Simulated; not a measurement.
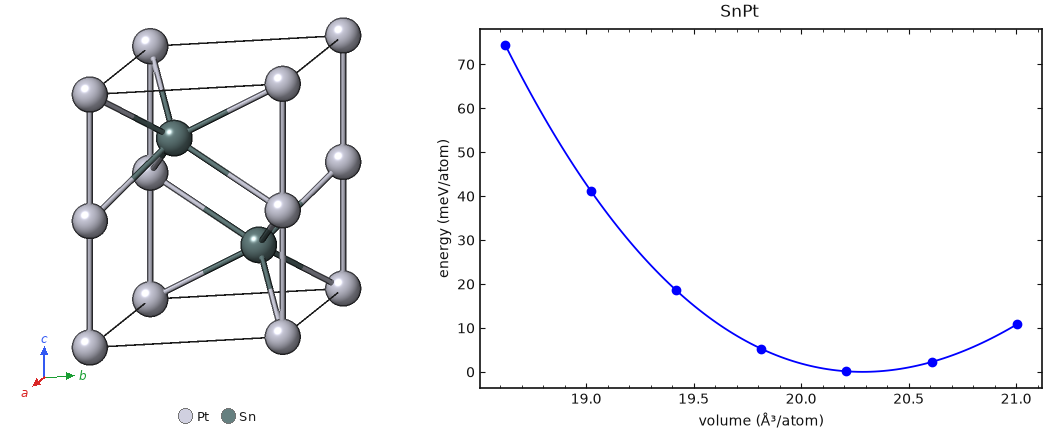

The figure shows the energy against volume for SnPt, space group P6_3/mmc (No. 194). The conventional cell is drawn beside the plot.

The given structure:
```xyz
4
Lattice="4.1014 0.0000 0.0000 -2.0507 3.5519 0.0000 0.0000 0.0000 5.4405" Properties=species:S:1:pos:R:3 pbc="T T T"
Pt    0.0000    0.0000    2.7203
Pt    0.0000    0.0000    0.0000
Sn    2.0507    1.1840    4.0804
Sn    0.0000    2.3679    1.3601
```

Calculation: plane-wave DFT, no spin polarisation; energies at scaled volumes of the given cell, shape and fractions fixed, counted from the fit's minimum, third-order Birch-Murnaghan fit. Level: r2SCAN.

| setting | value |
| --- | --- |
| k mesh | 8×8×5 |
| occupations | Fermi–Dirac |
| smearing width | 0.05 eV |
| potentials | built-in PAW |
| wave cutoff | 500 eV |
| density cutoff | 2000 eV |

This calculation gives: equilibrium volume 20.29 Å³/atom and bulk modulus 147 GPa.

Now the level changes from r2SCAN to LDA. The second calculation uses wave cutoff 420.0 eV. Predict the effect.

The equilibrium volume falls from 20.29 to 19.59 Å³/atom (−3.4 %) and the bulk modulus rises from 147 to 159 GPa (+8.2 %).

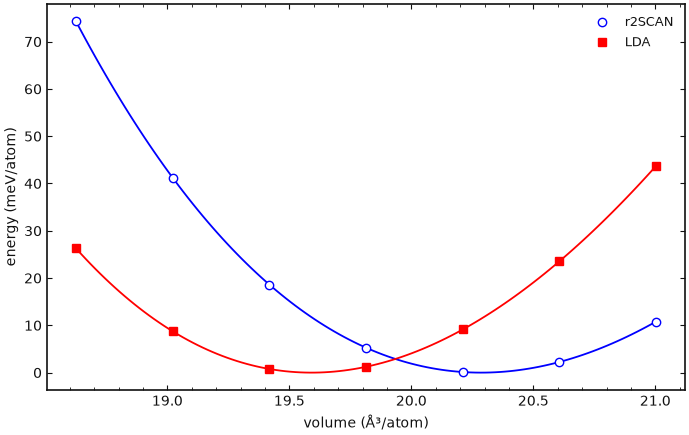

The two results together.

For both, limits of the calculation: spin-orbit coupling left out, heavy elements; shape and atomic fractions are frozen while scaling, which makes layered, chain and framework solids too stiff.

V0 and the bulk modulus come from third-order Birch–Murnaghan fits.

Wall time of the runs with 4 atoms in the input: LDA single point (7 runs), 3.2 to 4.4 s each on one thread; r2SCAN single point (7 runs), 5 to 7.4 s each on 2 threads; LDA equation of state, 26 s on one thread; r2SCAN equation of state, 39 s on 2 threads. They ran on Arm Neoverse V2 or Intel Xeon at 2.3 GHz. The times give a sense of scale, and aren't a controlled comparison. The hosts were shared, so the times are rough. The program was a development build.
